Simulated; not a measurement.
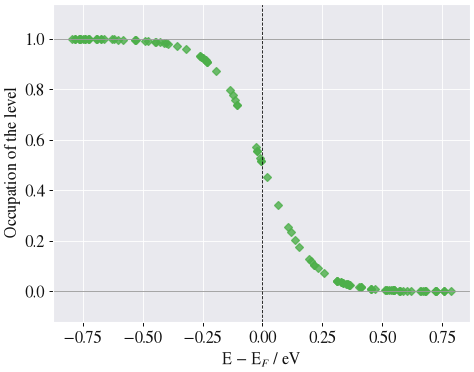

Occupations of the one-electron levels of the k mesh against their energy, from a run on Cr$_{3}$GaN, space group Pm-3m, 5 atoms in the cell, with the program.

### Which smearing scheme was used (Fermi-Dirac, Gaussian, Methfessel-Paxton or cold), and about what width?

Fermi-Dirac smearing with a width of 0.1 eV. The occupations stay between 0 and 1 and have long exponential tails; the slope at the Fermi level is 1/(4 × width).

Cost: the run behind this (5 atoms in its input) took 26 s on one thread of Arm Neoverse V2. The host was shared, so the time is rough. The program was a development build.
